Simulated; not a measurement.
TiAl$_{3}$

Input file:

```
crystal:
  lattice:
    - [3.95567125, 0.0, 0.0]
    - [0.0, 3.95567125, 0.0]
    - [0.0, 0.0, 7.9113425]
  atoms:
    - { symbol: Ti, position: [-0.0178757722, -0.0178757722, 0.0] }
    - { symbol: Ti, position: [0.0178757722, 0.0178757722, 0.5] }
    - { symbol: Al, position: [0.4844597616, 0.4844597616, 0.0] }
    - { symbol: Al, position: [0.5155402384, 0.5155402384, 0.5] }
    - { symbol: Al, position: [0.5, 0.0, 0.25] }
    - { symbol: Al, position: [0.5, 0.0, 0.75] }
    - { symbol: Al, position: [0.0, 0.5, 0.25] }
    - { symbol: Al, position: [0.0, 0.5, 0.75] }
basis:
  ecutwfc: 500
kpoints:
  mp_grid: { grid: [12, 12, 6] }
hamiltonian:
  xc: r2scan
scf:
  occupations: { method: gaussian, width: 0.15 }
output:
  forces: true
  stress: true
  eigenvalues: true
  write_density: true
  write_potential: true
  elf: true
  volumetric_format: npy
```

Command:

```sh
dft run input.yaml --threads 2 --pin off --max-ram 5120MiB --backend cpu --events-out ev --progress --plain --runs-dir out
```

Below, planes, directions and counts refer to the conventional cell (a = 5.59 Å, b = 5.59 Å, c = 7.91 Å, α = 90.00°, β = 90.00°, γ = 90.00°).

Space group Cmcm; a cell that goes back to a database of computed crystals (as listed there, or changed since), not necessarily the ambient phase; not relaxed (largest force 0.6 eV/Å); computed without spin polarisation.

These are results of DFT r2SCAN, scalar-relativistic, plane waves, PAW, not measurements.

The density is the valence pseudo-density of a PAW calculation; it isn't the true density close to the nuclei.

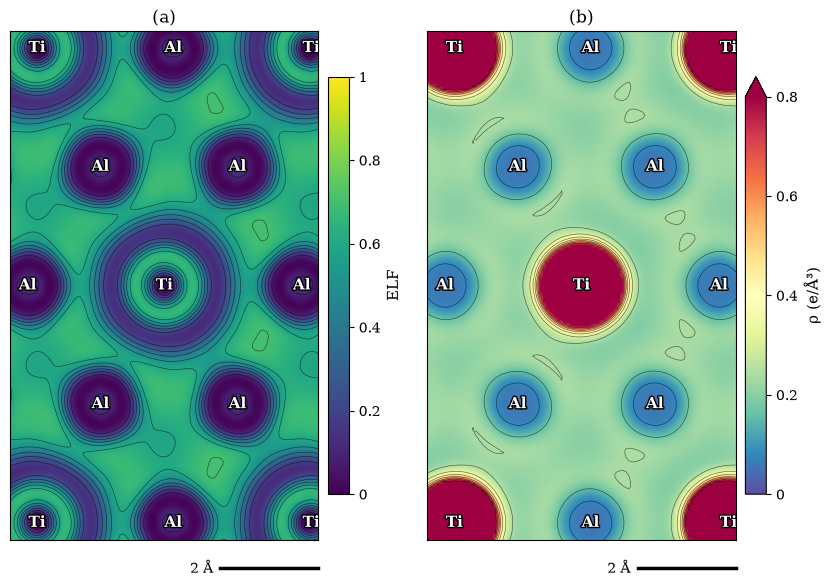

Figure 1. (a) ELF; (b) valence electron density on the (101) plane of the conventional cell.

**Describe what can be read from this map.**

The plane passes through Ti and Al nuclei.
Ti–Al (2.75 Å): ρ is about 0.23 e/Å³ halfway; the ELF is about 0.40 at the midpoint.
Al–Al (2.75 Å): ρ is about 0.24 e/Å³ halfway; the ELF peaks at about 0.70 between the atoms.
Al–Al (2.80 Å): the density is about 0.23 e/Å³ at the midpoint; the ELF peaks at about 0.65 between the atoms.
Ti–Al (2.78 Å): ρ at the midpoint is about 0.22 e/Å³; the ELF is about 0.35 at the midpoint.
Al–Al (2.84 Å): ρ is about 0.22 e/Å³ halfway; the ELF peaks at about 0.65 between the atoms.
Between the atoms the lowest density in this plane is 0.2 e/Å³.
The features right at Ti lie inside the PAW spheres, where the map follows smoothed inner orbitals and isn't to be read closely.

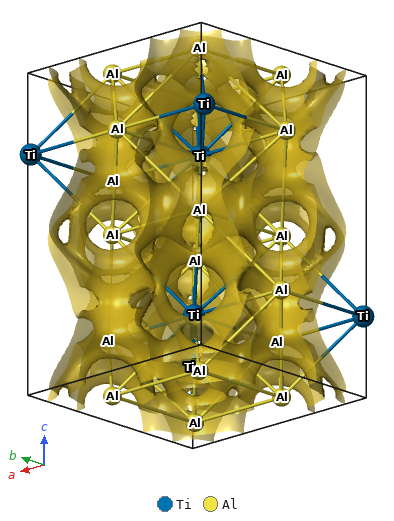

Figure 2. Isosurface of the electron localisation function at 0.6 (yellow), seen at an oblique angle. Only the valence region is drawn (cores and ρ < 0.01 e/Å³ removed). Sticks mark near contacts.

**Where are the electrons localised?**

The ELF exceeds this value in one network that runs through the whole crystal, counted in one cell of 16 atoms. Regions shared between cells count once.

**Does the calculation give a band gap?**

It is metallic or semimetallic at this level of theory: no gap opens.

The r2SCAN single point behind this (8 atoms in its input) needed 41 s of wall time on 2 threads of Intel Xeon Platinum 8488C (Sapphire Rapids), with a peak memory of 1 GiB. The host was shared, so the time is rough. The program was a development build.
